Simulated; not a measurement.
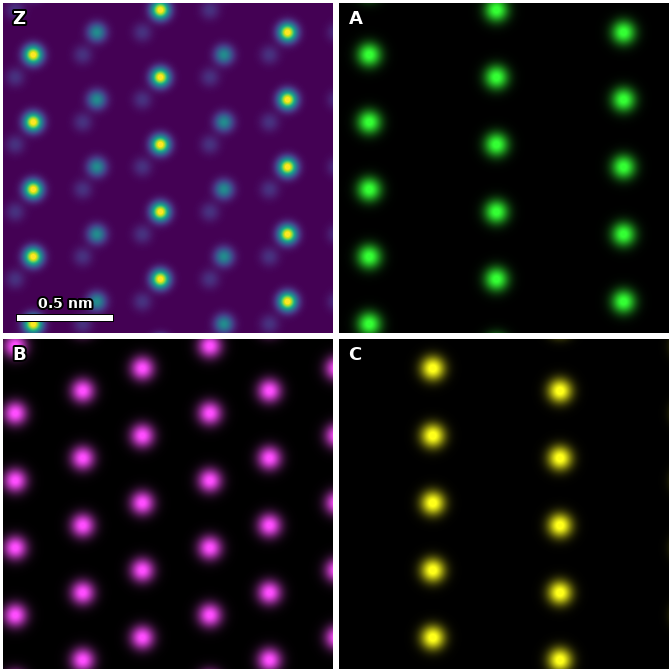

InGaP2 (R3m, No. 160) along [100]. Panel Z: Simulation: incoherent imaging, intensity Z^1.7 per atom, probe width 0.78 Å, thin sample. The other panels are simulated element maps (the number of atoms of one element along the beam, blurred by 1.0 Å; each on its own scale, no channelling). Atomic positions: the input geometry of a calculation.

```
CELL_PARAMETERS angstrom
4.05474 0.00000 0.00000
-2.02737 3.51151 0.00000
0.00000 0.00000 19.90303
ATOMIC_POSITIONS crystal
In 0.33333 0.66667 0.16642
Ga 0.66667 0.33333 0.33311
P 0.66667 0.33333 0.21376
P 0.33333 0.66667 0.03671
In 0.00000 0.00000 0.49975
Ga 0.33333 0.66667 0.66645
P 0.33333 0.66667 0.54709
P 0.00000 0.00000 0.37004
In 0.66667 0.33333 0.83309
Ga 0.00000 0.00000 0.99978
P 0.00000 0.00000 0.88043
P 0.66667 0.33333 0.70338
```

Q: Which element does each lettered map show?

A: In, B: P, C: Ga. The projected cell (3.51 × 6.74 Å, 100°) holds 4 columns: 2 of P, 1 of In and 1 of Ga. No column is shared by two of the mapped elements.

The PBE single point behind this (4 atoms in its input) took 33 s of wall time on one thread (processor not recorded). The program was a development build.
